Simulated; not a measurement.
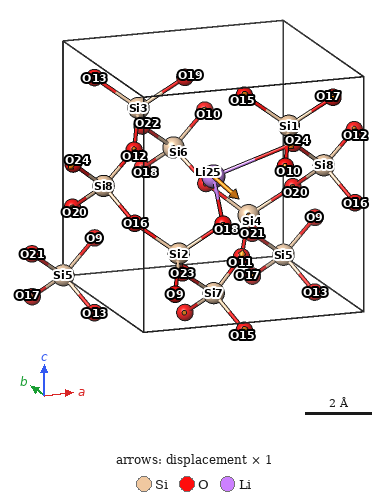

A relaxation of a defect cell of composition LiSi$_{8}$O$_{16}$. The starting structure is drawn; orange arrows show the displacements, at their true length.

Style: ball-and-stick. Shown: the cell of the calculation (origin shifted), slightly off an axis.

All numbers below come from an electronic-structure code, DFT PBE, scalar-relativistic, plane waves, PAW. (plane-wave cutoff 420 eV; k-point mesh 2 × 2 × 2; occupations gaussian; smearing width 0.02 eV; mesh shifted by (0.5, 0.5, 0.5); collinear spin; atoms relaxed in a fixed cell; force threshold 0.03 eV/Å; at most 40 steps)

Question: What did the optimiser do to the structure, and how much energy did it gain?

Answer: After 9 geometry steps the energy has fallen by 1.289 eV per cell of the calculation. Largest force component: 5.1 eV/Å at the start, 0.018 eV/Å at the end. The largest move is that of the Li atom, 1.09 Å along [1 −1 −1]. Largest moves by element: Li 1.09 Å, O 0.25 Å, Si 0.08 Å. The lattice vectors keep their values. Some distances before and after: Li–O 2.997 → 2.237 Å, Li–O 2.479 → 3.021 Å, Li–O 2.541 → 2.014 Å, Li–O 2.623 → 2.118 Å. New near contacts form: Li–O (3.00 → 2.24 Å). Among the angles between lasting bonds that change: Si–O–Si 139.5° → 151.0°, Si–O–Si 152.5° → 142.4°, Si–O–Si 147.8° → 139.8°. Cost: 79 s on 8 threads of Arm Neoverse V1, on a shared host, peak memory 1.4 GiB.

Limits of the set-up: the periodic images lie only 7.1 Å apart, so the values are limited by the cell's size.
